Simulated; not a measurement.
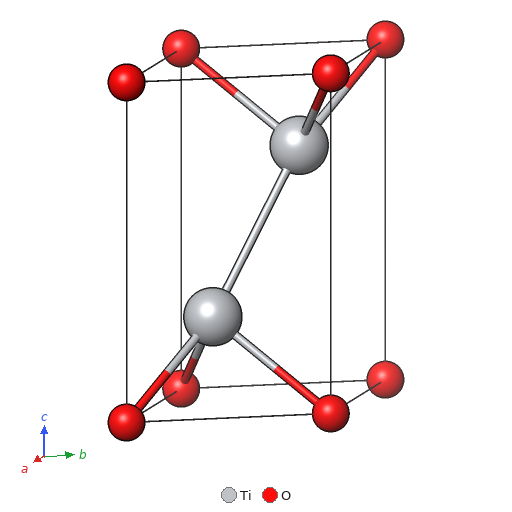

System: Ti₂O, space group P-3m1 (No. 164). The picture shows the conventional cell.

Structure:
```yaml
crystal:
  lattice:
    - [2.95143, 0.00000, 0.00000]
    - [-1.47572, 2.55602, 0.00000]
    - [0.00000, 0.00000, 4.81400]
  atoms:
    - { symbol: Ti, position: [0.66667, 0.33333, 0.26889] }
    - { symbol: Ti, position: [0.33333, 0.66667, 0.73111] }
    - { symbol: O, position: [0.00000, 0.00000, 0.00000] }
```

Input of one of the runs behind the figure:
```
crystal:
  lattice:
    - [2.9552489662, 0.0, 0.0]
    - [-1.4776244831, 2.5593206793, 0.0]
    - [0.0, 0.0, 4.7996840672]
  atoms:
    - { symbol: Ti, position: [0.6666666667, 0.3333333333, 0.2676625813] }
    - { symbol: Ti, position: [0.3333333333, 0.6666666667, 0.7323374187] }
    - { symbol: O, position: [0.0, 0.0, 0.0] }
basis:
  ecutwfc: 500
kpoints:
  mp_grid: { grid: [18, 18, 10] }
hamiltonian:
  xc: r2scan
scf:
  occupations: { method: gaussian, width: 0.1 }
output:
  forces: true
  stress: true
  eigenvalues: true
  write_density: true
  write_potential: true
  elf: true
  volumetric_format: npy
relax:
  adjacent_minimum: "off"
  f_tol: 0.005
  max_steps: 80
  cell: { stress_tol: 0.05 }
```

Run as:
```bash
dft run input.yaml --threads 1 --pin off --max-ram 2560MiB --backend cpu --events-out ev --progress --plain --runs-dir out
```

Computed with an electronic-structure code: third-order Birch-Murnaghan fit to density functional energies at scaled volumes of the given relaxed cell, shape and atoms relaxed at each volume (as far as symmetry leaves them free); energies count from the fitted minimum; plane waves with PAW datasets, Γ-centred k mesh. Level: r2SCAN, no spin polarisation.

- wave cutoff: 500 eV
- k mesh: 18×18×10
- occupations: Gaussian
- smearing width: 0.1 eV

Predict the energy above the minimum and pressure against volume. The volume takes the values 10.653, 11.016, 11.379, 11.742, 12.105, 12.469, 12.832, 13.316 Å³/atom.

A third-order Birch–Murnaghan fit gives V0 = 12.10 Å³/atom, B0 = 197 GPa and B′ = 4.2. The energy above the minimum is 133.3 meV/atom at volume 10.653 Å³/atom and 63.4 meV/atom at 13.316 Å³/atom; the lowest computed point is at volume 12.105 Å³/atom (0.0 meV/atom), in a single well. The pressure falls from 32.87 GPa at volume 10.653 Å³/atom to −15.39 GPa at 13.316 Å³/atom, and changes sign near 12.10 Å³/atom. The solid is metallic at every point.

```
volume (Å³/atom)  energy above the minimum (meV/atom)  pressure (GPa)
          10.653                                133.3           32.87
          11.016                                 70.8           22.63
          11.379                                 29.7           13.88
          11.742                                  7.0            6.39
          12.105                                  0.0           -0.01
          12.469                                  6.4           -5.49
          12.832                                 24.4          -10.18
          13.316                                 63.4          -15.39
```

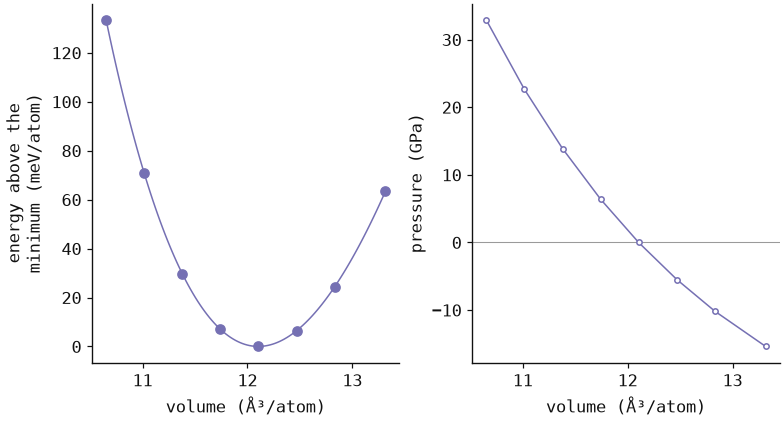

Note: no spin polarisation, a magnetic state may lie lower.

Wall times with 3 atoms in the input, where recorded: r2SCAN fixed-volume relaxation (7 runs), 99 s to 2.5 min each; r2SCAN cell relaxation, 2.9 min. They ran on one thread of Arm Neoverse V1 or Intel Xeon Platinum 8259CL (Skylake/Cascade Lake). Each time covers all that its run computed. The hosts were shared, and the program was a development build.
